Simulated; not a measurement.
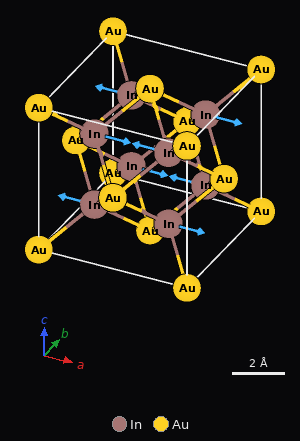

Normal modes of crystalline In₂Au at 0.98 times its rest volume, space group Fm-3m (No. 225), at the zone centre. The optical levels lie at 126 (×3), 133 (×3) cm⁻¹. One mode is drawn. The blue arrows are the displacements of the atoms (eigenvector over the root of the mass), of arbitrary overall length and sign. Style: ball-and-stick. Shown: the conventional cell (4 times the calculation's cell), from a free direction. Lengths and directions refer to the drawn axes.

The calculation used DFT LDA, scalar-relativistic, plane waves, PAW. Settings: plane-wave cutoff 420 eV; k-point mesh 12 × 12 × 12; occupations fermi dirac; smearing width 0.15 eV; no spin polarisation.

The frequencies depend somewhat on the k-mesh and the smearing.

### To which level does it belong?

The level at 126 cm⁻¹. This is the T₂g mode (triply degenerate; one member of the set is drawn), the lowest optical level, Raman-active by symmetry. The Au atoms stay at rest; all motion is along a; atoms of one kind move against one another, with no net shift of their sublattice.

Cost: the LDA phonon run behind this took 79 s on one thread of Arm Neoverse V2, with a peak memory of 1.1 GiB. Command: `dft run input.yaml --threads 1 --pin off --max-ram 3072MiB --backend cpu --events-out ev --progress --plain --runs-dir out`. The host was shared with other jobs. The program was a development build.
